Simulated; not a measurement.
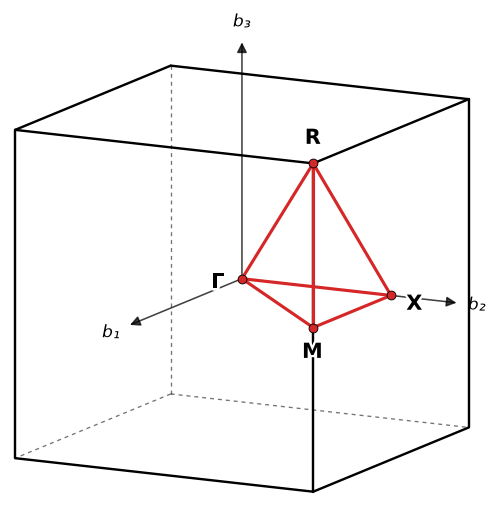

The figure shows the first Brillouin zone with its special points and a band path. Crystal: CaTl, a calculation's input that goes back to an entry of the Crystallography Open Database (an earlier step may have relaxed or displaced it). The drawing is computed from the coordinates (standard cell, symmetry found to 0.002 Å).

Labels and path follow the convention of Hinuma et al. (2017), as computed by seekpath; the arrows show the directions of the reciprocal primitive vectors b₁, b₂, b₃.

Question: Which Bravais lattice has this zone?

Answer: A simple cubic lattice (cP; extended symbol cP2). The zone is a cube: 6 faces (6 with 4 edges), 12 edges, 8 vertices.

Question: Write the standard path through the labelled points.

Answer: Γ–X–M–Γ–R–X | R–M

Time and hardware: the r2SCAN single point behind this (2 atoms in its input) took 15 s (wall time) on one thread (processor not recorded). The program was a development build.
